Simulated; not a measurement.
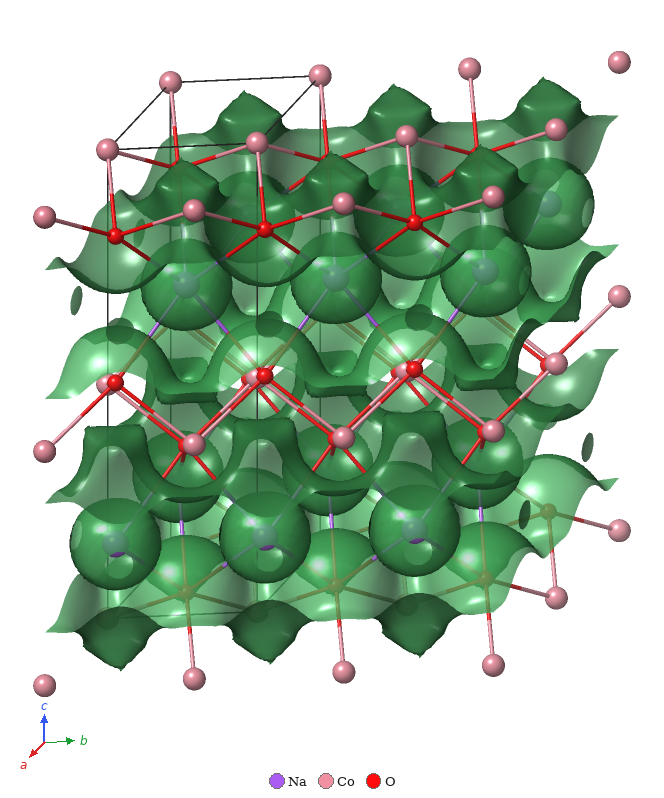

Figure 1: NaCoO$_{2}$. Isosurface of the valence electron density at 0.2 e/Å³ (green), seen at an oblique angle. Sticks mark near contacts.

Space group P6₃/mmc; a structure from a database of computed crystals, not necessarily the ambient phase; started from the database_194 prototype, which need not be the ambient phase; computed without spin polarisation.

Level of theory: DFT PBE, scalar-relativistic, plane waves, PAW.

Core electrons are frozen (PAW), and the valence fields are smoothed inside the atomic spheres.

Input file:

```
crystal:
  lattice:
    - [2.922779564, 0.0, 0.0]
    - [-1.461389782, 2.5312013521, 0.0]
    - [0.0, 0.0, 10.4825227304]
  atoms:
    - { symbol: Na, position: [0.6666666667, 0.3333333333, 0.25] }
    - { symbol: Na, position: [0.3333333333, 0.6666666667, 0.75] }
    - { symbol: Co, position: [0.0, 0.0, 0.5] }
    - { symbol: Co, position: [0.0, 0.0, 0.0] }
    - { symbol: O, position: [0.3333333333, 0.6666666667, 0.4066313757] }
    - { symbol: O, position: [0.6666666667, 0.3333333333, 0.5933686243] }
    - { symbol: O, position: [0.6666666667, 0.3333333333, 0.9066313757] }
    - { symbol: O, position: [0.3333333333, 0.6666666667, 0.0933686243] }
basis:
  ecutwfc: 420
kpoints:
  mp_grid: { grid: [12, 12, 4] }
hamiltonian:
  xc: pbe
scf:
  occupations: { method: gaussian, width: 0.02 }
output:
  forces: true
  stress: true
  eigenvalues: true
  write_density: true
  write_potential: true
  elf: true
  volumetric_format: npy
relax:
  adjacent_minimum: "off"
  f_tol: 0.01
  max_steps: 80
  cell: { stress_tol: 0.05 }
```

Command:

```sh
dft run input.yaml --threads 1 --pin off --max-ram 2560MiB --backend cpu --events-out ev --progress --plain --runs-dir out
```

Below, planes, directions and counts refer to the conventional cell (a = 2.92 Å, b = 2.92 Å, c = 10.48 Å, α = 90.00°, β = 90.00°, γ = 120.00°).

Question: What does this surface tell about the bonding?

Answer: At this value the density is joined into sheets; it holds about 95 % of the electrons treated as valence (semicore included). It bridges the sampled Co–O (1.95 Å) contacts, where the density stays above the isovalue. It is pinched off along the sampled Na–O (2.35 Å) contacts. On the grid the lowest density along these lines, outside the cores, is 0.65 e/Å³ (Co–O, 1.95 Å) and 0.14 e/Å³ (Na–O, 2.35 Å).

Timing: the PBE cell relaxation behind this (8 atoms in its input) took 29 s of wall time on one thread of Arm Neoverse V1, with a peak memory of 0.44 GiB. The host was shared with other jobs. The program was a development build.
